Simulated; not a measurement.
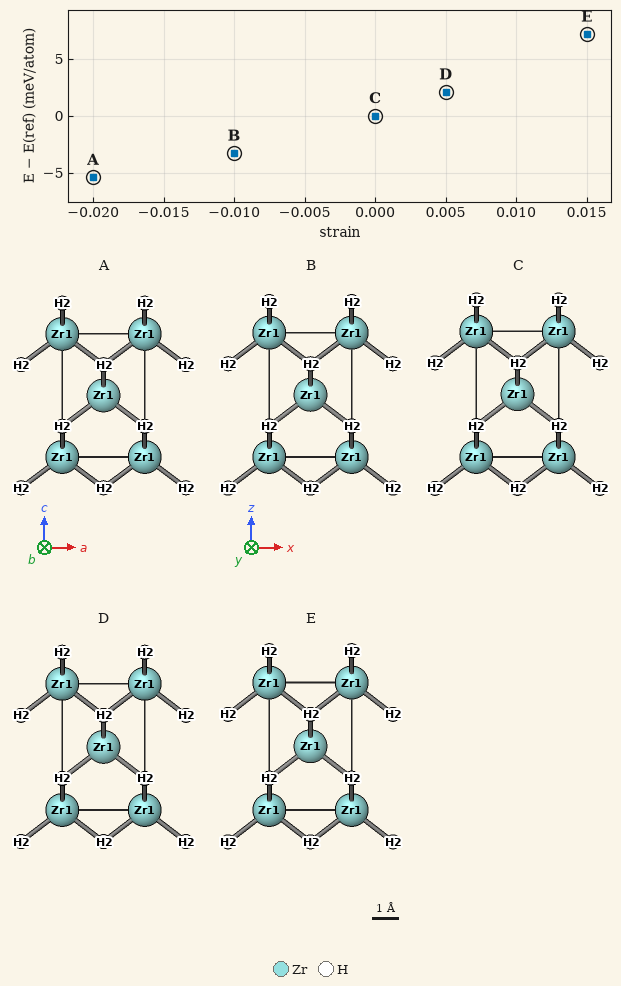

Solid ZrH (I-4m2): the cell is strained along z alone, with the atoms kept at their fractional coordinates. x, y and z are the Cartesian axes of the input. The lettered frames are marked on the plot. Style: ball-and-stick. Shown: the conventional cell (2 times the calculation's cell), along the b axis. Lengths and directions refer to the drawn axes.

Method: DFT PBEsol, scalar-relativistic, plane waves, PAW. (plane-wave cutoff 420 eV; k-point mesh 20 × 20 × 20; occupations gaussian; smearing width 0.15 eV; no spin polarisation). Energies (free energies at the smearing named) are counted from the cell as listed in its source, which wasn't relaxed.

What does the scan show?

Answer. The lowest computed point lies at the strain −0.02 (−5.4 meV/atom). The energy is still falling at the end of the range, so the minimum along this coordinate lies there or beyond. The end points stand at −5.4 meV/atom (−0.02) and 7.2 meV/atom (0.015). The unrelaxed reference is under a pressure of −4.4 GPa, which tilts the curve. The distortion keeps the space group I-4m2. At the strain −0.02 the cell of the drawing goes c 5.009 → 4.909 Å.

Timing: 5 of the runs behind this (PBEsol single point; inputs of 2 atoms) took 16 to 20 s of wall time each (median 18 s), on one thread (processor not recorded). The program was a development build.
